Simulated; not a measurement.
**Ti$_{18}$H: nudged elastic band (part 2 of 3)**

The same run, continued: Ti$_{18}$H (defect cell, 19 atoms in the cell); DFT PBEsol, scalar-relativistic, plane waves, PAW, no spin polarisation; cutoff 420 eV, 4×4×4 k-mesh, Gaussian smearing of 0.1 eV. The structure derives from an entry of the Crystallography Open Database. It belongs to a series of runs on one base structure; here: climbing-image band for the jump of H by 2.90 A.

Geometry of the input (Å; fractional positions):
```
4.3507  -2.5119  -4.5910
-4.3507  -2.5119  -4.5910
0.0000  5.0237  -4.5910
Ti 0.1383  0.4695  0.1383
Ti 0.8039  0.4733  0.4733
Ti 0.4695  0.1383  0.1383
Ti 0.4733  0.4733  0.8039
Ti 0.1383  0.1383  0.4695
Ti 0.8027  0.8027  0.1451
Ti 0.8027  0.1451  0.8027
Ti 0.4733  0.8039  0.4733
Ti 0.1451  0.8027  0.8027
Ti 0.1973  0.1973  0.8549
Ti 0.8549  0.1973  0.1973
Ti 0.5305  0.8617  0.8617
Ti 0.5267  0.1961  0.5267
Ti 0.1973  0.8549  0.1973
Ti 0.8617  0.5305  0.8617
Ti 0.8617  0.8617  0.5305
Ti 0.5267  0.5267  0.1961
Ti 0.1961  0.5267  0.5267
H  -0.0000  -0.0000  0.0000
```

**Log, continued**
```
NEB iter  10: max|band force component| = 5.070e-1 eV/Å  barrier→ = 0.6747 eV  barrier← = 0.6747 eV  CI = image 3  Δτ_max = 0.1983 Å  (30 SCF iters)
NEB image 1
SCF 49 converged in 6 iterations: F = -44546.131222 eV  dr2 = 1.78e-8
NEB image 2
SCF 50 converged in 7 iterations: F = -44545.850838 eV  dr2 = 5.54e-8
NEB image 3
SCF 51 converged in 7 iterations: F = -44545.885038 eV  dr2 = 2.06e-8
NEB image 4
SCF 52 converged in 7 iterations: F = -44545.850874 eV  dr2 = 5.55e-8
NEB image 5
SCF 53 converged in 6 iterations: F = -44546.131531 eV  dr2 = 1.78e-8
NEB iter  11: max|band force component| = 4.842e-1 eV/Å  barrier→ = 0.5390 eV  barrier← = 0.5390 eV  CI = image 2  Δτ_max = 0.1959 Å  (33 SCF iters)
NEB image 1
SCF 54 converged in 6 iterations: F = -44546.125804 eV  dr2 = 1.11e-8
NEB image 2
SCF 55 converged in 6 iterations: F = -44545.874036 eV  dr2 = 9.24e-8
NEB image 3
SCF 56 converged in 7 iterations: F = -44546.065785 eV  dr2 = 7.01e-8
NEB image 4
SCF 57 converged in 7 iterations: F = -44545.906878 eV  dr2 = 7.77e-8
NEB image 5
SCF 58 converged in 6 iterations: F = -44546.075567 eV  dr2 = 7.87e-8
NEB iter  12: max|band force component| = 4.076e-1 eV/Å  barrier→ = 0.5158 eV  barrier← = 0.5158 eV  CI = image 2  Δτ_max = 0.0986 Å  (32 SCF iters)
NEB image 1
SCF 59 converged in 6 iterations: F = -44546.128173 eV  dr2 = 3.78e-8
NEB image 2
SCF 60 converged in 7 iterations: F = -44545.886080 eV  dr2 = 3.03e-8
NEB image 3
SCF 61 converged in 7 iterations: F = -44546.171718 eV  dr2 = 4.10e-8
NEB image 4
SCF 62 converged in 7 iterations: F = -44545.935263 eV  dr2 = 1.22e-8
NEB image 5
SCF 63 converged in 6 iterations: F = -44546.067339 eV  dr2 = 3.26e-8
NEB iter  13: max|band force component| = 3.154e-1 eV/Å  barrier→ = 0.5037 eV  barrier← = 0.5037 eV  CI = image 2  Δτ_max = 0.0994 Å  (33 SCF iters)
NEB image 1
SCF 64 converged in 6 iterations: F = -44546.142246 eV  dr2 = 2.00e-8
NEB image 2
SCF 65 converged in 6 iterations: F = -44545.889383 eV  dr2 = 2.03e-8
NEB image 3
SCF 66 converged in 7 iterations: F = -44546.239017 eV  dr2 = 5.19e-8
NEB image 4
SCF 67 converged in 6 iterations: F = -44545.979091 eV  dr2 = 6.15e-8
NEB image 5
SCF 68 converged in 6 iterations: F = -44546.038255 eV  dr2 = 9.11e-8
NEB iter  14: max|band force component| = 2.427e-1 eV/Å  barrier→ = 0.5004 eV  barrier← = 0.5004 eV  CI = image 2  Δτ_max = 0.0814 Å  (31 SCF iters)
NEB image 1
SCF 69 converged in 6 iterations: F = -44546.145257 eV  dr2 = 2.16e-8
NEB image 2
SCF 70 converged in 6 iterations: F = -44545.891705 eV  dr2 = 2.14e-8
NEB image 3
SCF 71 converged in 7 iterations: F = -44546.240581 eV  dr2 = 1.83e-8
NEB image 4
SCF 72 converged in 6 iterations: F = -44546.023088 eV  dr2 = 2.28e-8
NEB image 5
SCF 73 converged in 6 iterations: F = -44546.019244 eV  dr2 = 5.47e-8
NEB iter  15: max|band force component| = 1.053e-1 eV/Å  barrier→ = 0.4981 eV  barrier← = 0.4981 eV  CI = image 2  Δτ_max = 0.0353 Å  (31 SCF iters)
NEB image 1
preconditioner: auto → Kerker (q_TF=auto, 2.583 Å⁻¹)  [metal: Δε(μ)=0.016 eV  Ē_g=2.540 eV  σ=0.100 eV  W_gap=0.09  n_scr=92 (ndim 8)  ℏωp=18.3 eV  f_vac=0.000  D(μ)=20.24/eV (n_scr^D=208)]
SCF 74 converged in 6 iterations: F = -44546.142001 eV  dr2 = 3.61e-9
NEB image 2
preconditioner: auto → Kerker (q_TF=auto, 2.583 Å⁻¹)  [metal: Δε(μ)=0.003 eV  Ē_g=2.538 eV  σ=0.100 eV  W_gap=0.02  n_scr=92 (ndim 8)  ℏωp=18.3 eV  f_vac=0.000  D(μ)=18.14/eV (n_scr^D=196)]
SCF 75 converged in 6 iterations: F = -44545.891890 eV  dr2 = 1.32e-9
NEB image 3
preconditioner: auto → Kerker (q_TF=auto, 2.583 Å⁻¹)  [metal: Δε(μ)=0.016 eV  Ē_g=2.553 eV  σ=0.100 eV  W_gap=0.09  n_scr=92 (ndim 8)  ℏωp=18.3 eV  f_vac=0.000  D(μ)=21.04/eV (n_scr^D=220)]
SCF 76 converged in 6 iterations: F = -44546.244079 eV  dr2 = 1.05e-8
NEB image 4
preconditioner: auto → Kerker (q_TF=auto, 2.583 Å⁻¹)  [metal: Δε(μ)=0.018 eV  Ē_g=2.542 eV  σ=0.100 eV  W_gap=0.10  n_scr=92 (ndim 8)  ℏωp=18.3 eV  f_vac=0.000  D(μ)=19.15/eV (n_scr^D=202)]
SCF 77 converged in 6 iterations: F = -44546.019131 eV  dr2 = 1.62e-8
NEB image 5
iter 1 solved again at ethr=1.11e-5 eV; its pass at ethr=3.10e-3 eV (dr2=2.42e-2 eV) is discarded
SCF iter   1: F=—  HF=-44546.024782 eV  |F-HF|=—  |Δ(HF+E_count)|=         —  Δρ=2.04e-3  dr2=2.43e-2  ethr=1.11e-5  ⟨swp⟩=2.1  Hψ=15988  notcnv=0
preconditioner: auto → Kerker (q_TF=auto, 2.583 Å⁻¹)  [metal: Δε(μ)=0.008 eV  Ē_g=2.540 eV  σ=0.100 eV  W_gap=0.04  n_scr=92 (ndim 8)  ℏωp=18.3 eV  f_vac=0.000  D(μ)=19.23/eV (n_scr^D=202)]
SCF iter   2: F=—  HF=-44546.022706 eV  |F-HF|=—  |Δ(HF+E_count)|=   2.08e-3  Δρ=9.28e-4  dr2=4.47e-3  ethr=1.11e-5  ⟨swp⟩=1.0  Hψ=4192  notcnv=0
SCF iter   3: F=—  HF=-44546.022080 eV  |F-HF|=—  |Δ(HF+E_count)|=   6.26e-4  Δρ=1.99e-4  dr2=1.40e-4  ethr=2.06e-6  ⟨swp⟩=2.0  Hψ=5358  notcnv=0
SCF iter   4: F=—  HF=-44546.022054 eV  |F-HF|=—  |Δ(HF+E_count)|=   2.66e-5  Δρ=3.24e-5  dr2=3.68e-6  ethr=6.44e-8  ⟨swp⟩=2.0  Hψ=5382  notcnv=0
SCF iter   5: F=—  HF=-44546.022214 eV  |F-HF|=—  |Δ(HF+E_count)|=   1.60e-4  Δρ=8.16e-6  dr2=2.07e-7  ethr=1.70e-9  ⟨swp⟩=2.0  Hψ=5475  notcnv=0
SCF iter   6: F=-44546.022214 eV  HF=-44546.022214 eV  |F-HF|=1.22e-8  |Δ(HF+E_count)|=   2.59e-8  Δρ=2.04e-6  dr2=1.72e-8  ethr=4.61e-11  ⟨swp⟩=4.0  Hψ=11970  notcnv=0
SCF 78 converged in 6 iterations: F = -44546.022214 eV  dr2 = 1.72e-8
NEB image 1
NSCF: frozen V_eff on 32 k-points
NEB image 3
NSCF: frozen V_eff on 32 k-points
NEB image 4
NSCF: frozen V_eff on 32 k-points
NEB image 5
NSCF: frozen V_eff on 32 k-points
NEB image 2
NSCF: frozen V_eff on 32 k-points
the band table was solved once a step of the walk had ended and its energy, with any forces and stress, was formed, with the checks that follow a solve (14577 applications of the Hamiltonian). They found nothing against the state; the energy, forces and stress were not computed again (output.eigenvalues in the input reference)
NEB iter  16: max|band force component| = 3.860e-2 eV/Å  barrier→ = 0.4979 eV  barrier← = 0.4979 eV  CI = image 2  Δτ_max = 0.0000 Å  (30 SCF iters)
```

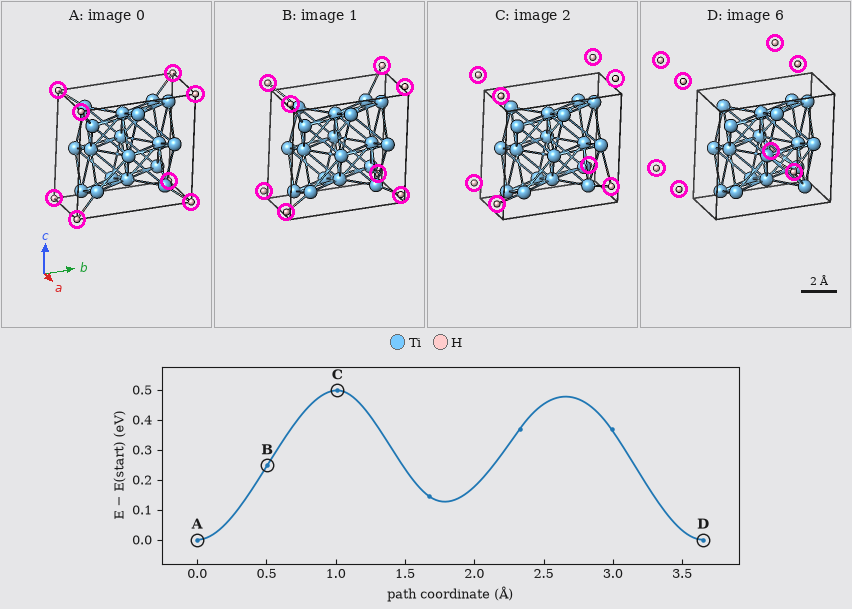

Images of the last band (counted from 0; ball-and-stick, simulation cell, seen slightly off an axis), with the moving atom and its periodic copies ringed, above the energy along the path; the line is a cubic interpolation that uses the forces. The highest image is number 2, 0.498 eV above the start and 0.498 eV above the end (the climbing image); start and end have the same energy. The path is 3.65 Å long, and H19 moves most (2.90 Å). The band converged in 16 iterations.

```
SCF converged after 6 iterations
Free energy (F): -44545.891890 eV
Harris-Foulkes:  -44545.891890 eV  (|F-HF|=1.05e-9)
Internal energy: -44545.801109 eV  (E = F + TS)
E sigma→0 (E₀):  -44545.846499 eV
Entropy (-TS):   -0.090781 eV (-4.778 meV/atom)
Fermi energy:    13.898646 eV
--- Per-component energies (eV) ---
  E_band       = -2684.220931
  E_kinetic    = 4934.877759
  E_local      = -14256.031932  (includes V_loc(G=0)·N_el)
  E_nonlocal   = 170.692500
  E_hartree    = 5873.339681
  E_xc         = -1756.082388
  E_vxc        = -2207.468473  (∫ρ·V_xc dr)
  E_paw        = -18407.319244  (= ΣΔE_a)
  E_vpaw       = -3072.970990  (= ΣTr[D̂ρ^β])
  E_aug_tail   = 0.000655  (compensation charges beyond the density's cutoff)
  E_ewald      = -21107.787058
  E_core_change = 2.508918  (= ΣΔE_core)
  E_smearing   = -0.090781  (= −TS)
  E_closure    = 0.000000  (closes the sum)
  Σ components = -44545.891890   (vs F -44545.891890, Δ=0.00e0)
--- Forces (eV/Å), atoms counted from 1 ---
  atom   1  Ti    -0.00243424     0.00071053    -0.00208604
  atom   2  Ti     0.00040234    -0.00301762    -0.00317012
  atom   3  Ti     0.00453032    -0.00050039    -0.00384925
  atom   4  Ti    -0.00174970     0.00378162     0.00166694
  atom   5  Ti    -0.00063860     0.00362495     0.00040603
  atom   6  Ti    -0.00263952     0.01569646    -0.00208012
  atom   7  Ti     0.00030755    -0.00133219    -0.00219178
  atom   8  Ti     0.00037423    -0.00217957    -0.00271859
  atom   9  Ti     0.00130830    -0.00168155    -0.00391405
  atom  10  Ti     0.00212712    -0.00384655     0.00108683
  atom  11  Ti     0.00090537     0.00195360     0.00680070
  atom  12  Ti    -0.00211208    -0.00189049     0.00347339
  atom  13  Ti     0.00160250    -0.00002607    -0.00171181
  atom  14  Ti     0.00600074    -0.00346253    -0.00758282
  atom  15  Ti    -0.00055947    -0.00202336    -0.00071650
  atom  16  Ti     0.00253750    -0.00720421     0.00536532
  atom  17  Ti     0.00198156    -0.00032621     0.00053218
  atom  18  Ti    -0.00210274    -0.00132836     0.00458133
  atom  19  H     -0.00983407     0.00304589     0.00611115
  max |Σ_I F_I| component: 7.12e-6 eV/Å
--- Band table (eV; the first three rows and the last of 32) ---
  k-point 0: bands = ["-42.6053", "-42.5341", "-42.5054", "-42.4969", "-42.4789", "-42.4708", "-42.4595", "-42.4495", "-42.4488", "-42.4439", "-42.4307", "-42.4257", "-42.4217", "-42.4142", "-42.4061", "-42.3920", "-42.3893", "-42.3667", "-19.3355", "-19.1960", "-19.1884", "-19.1814", "-19.1739", "-19.1656", "-19.1588", "-19.1369", "-19.1281", "-19.1244", "-19.0793", "-19.0692", "-19.0292", "-19.0247", "-19.0112", "-19.0109", "-18.9955", "-18.9845", "-18.9818", "-18.9320", "-18.9305", "-18.9158", "-18.8338", "-18.8299", "-18.8166", "-18.8085", "-18.7968", "-18.7850", "-18.7575", "-18.7531", "-18.7477", "-18.7471", "-18.7402", "-18.7284", "-18.7039", "-18.7008", "-18.6813", "-18.6793", "-18.6756", "-18.6704", "-18.6532", "-18.6501", "-18.6459", "-18.6426", "-18.6318", "-18.6260", "-18.6105", "-18.6037", "-18.5848", "-18.5810", "-18.5776", "-18.5501", "-18.5143", "-18.4958", "6.9820", "8.5842", "10.4080", "10.4106", "10.6406", "10.9776", "10.9817", "11.0281", "11.1266", "11.2568", "11.2706", "11.6832", "11.9950", "11.9958", "12.0675", "12.1031", "12.2634", "12.4314", "12.4544", "12.4987", "12.5162", "12.5268", "12.5335", "12.5444", "12.5985", "12.9813", "13.0577", "13.0957", "13.2100", "13.2363", "13.2827", "13.2955", "13.3013", "13.3672", "13.7439", "14.0308", "14.0849", "14.0918", "14.2456", "14.2874", "14.3846", "14.4115", "14.4399", "14.4415", "14.4865", "14.5831", "14.5871", "14.6117", "14.6664", "14.6893", "14.7765", "14.7992", "14.8213", "14.8278", "14.9357", "15.0319", "15.0620", "15.1168", "15.2115"]
  k-point 1: bands = ["-42.5912", "-42.5439", "-42.5125", "-42.4991", "-42.4769", "-42.4741", "-42.4602", "-42.4539", "-42.4481", "-42.4423", "-42.4294", "-42.4292", "-42.4201", "-42.4136", "-42.4101", "-42.3870", "-42.3822", "-42.3658", "-19.2736", "-19.2420", "-19.2275", "-19.2097", "-19.1667", "-19.1583", "-19.1407", "-19.1349", "-19.1189", "-19.1175", "-19.0835", "-19.0817", "-19.0643", "-19.0639", "-19.0099", "-19.0083", "-18.9920", "-18.9908", "-18.9767", "-18.9753", "-18.8935", "-18.8360", "-18.8243", "-18.8095", "-18.8009", "-18.7949", "-18.7689", "-18.7685", "-18.7595", "-18.7562", "-18.7359", "-18.7354", "-18.7261", "-18.7198", "-18.7085", "-18.7083", "-18.6898", "-18.6884", "-18.6801", "-18.6745", "-18.6579", "-18.6575", "-18.6512", "-18.6440", "-18.6352", "-18.6256", "-18.6158", "-18.6074", "-18.5982", "-18.5909", "-18.5782", "-18.5555", "-18.5230", "-18.5229", "7.1572", "8.6583", "9.7059", "10.8435", "10.8484", "10.8982", "11.0376", "11.0932", "11.1719", "11.2122", "11.2782", "11.7044", "11.9362", "11.9692", "12.0525", "12.0717", "12.1477", "12.2372", "12.3194", "12.3798", "12.4776", "12.5177", "12.7711", "12.8415", "12.8864", "12.9640", "13.0805", "13.1289", "13.1441", "13.1477", "13.1921", "13.3128", "13.3595", "13.4376", "13.7361", "13.8928", "13.9887", "14.1016", "14.1282", "14.2015", "14.2159", "14.2720", "14.3267", "14.3456", "14.3872", "14.3916", "14.4355", "14.6212", "14.6762", "14.6799", "14.7696", "14.8894", "14.9292", "14.9337", "14.9831", "15.0043", "15.0734", "15.0837", "15.1220"]
  k-point 2: bands = ["-42.5867", "-42.5484", "-42.5148", "-42.5017", "-42.4760", "-42.4717", "-42.4632", "-42.4497", "-42.4494", "-42.4385", "-42.4333", "-42.4253", "-42.4203", "-42.4139", "-42.4115", "-42.3867", "-42.3825", "-42.3659", "-19.2952", "-19.2773", "-19.2207", "-19.2038", "-19.1972", "-19.1834", "-19.1365", "-19.1342", "-19.1272", "-19.1197", "-19.1111", "-19.1081", "-19.0170", "-19.0137", "-19.0072", "-19.0044", "-18.9964", "-18.9931", "-18.9072", "-18.9037", "-18.8463", "-18.8426", "-18.8172", "-18.8009", "-18.7950", "-18.7853", "-18.7729", "-18.7703", "-18.7623", "-18.7595", "-18.7467", "-18.7461", "-18.7377", "-18.7288", "-18.7265", "-18.7236", "-18.7113", "-18.6899", "-18.6827", "-18.6742", "-18.6636", "-18.6594", "-18.6502", "-18.6464", "-18.6300", "-18.6287", "-18.6157", "-18.6129", "-18.6057", "-18.5956", "-18.5664", "-18.5552", "-18.5472", "-18.5247", "7.2032", "8.6968", "9.5182", "10.5363", "10.7589", "11.1516", "11.3327", "11.4250", "11.4394", "11.4938", "11.5249", "11.5653", "11.6069", "11.6838", "11.8258", "12.0405", "12.0750", "12.0861", "12.1645", "12.1975", "12.5122", "12.6158", "12.7762", "12.8501", "12.9366", "12.9735", "12.9881", "13.1410", "13.1840", "13.1990", "13.2304", "13.3782", "13.4080", "13.5633", "13.7636", "13.9114", "13.9972", "14.0117", "14.0644", "14.0691", "14.1626", "14.1814", "14.2709", "14.3065", "14.3934", "14.4256", "14.4446", "14.5512", "14.6360", "14.7756", "14.8576", "14.8680", "14.9329", "15.0271", "15.0607", "15.0993", "15.1154", "15.1634", "15.1691"]
```

Timing: a run of the PBEsol path search behind this (19 atoms in its input) needed 31 min of wall time on 4 threads of Intel Xeon Platinum 8488C (Sapphire Rapids), with a peak memory of 4.5 GiB. Command: `dft run input.yaml --threads 4 --pin off --max-ram 8192MiB --backend cpu --events-out ev --progress --plain --runs-dir out`. The host was shared, so the time is rough. The program was a development build.
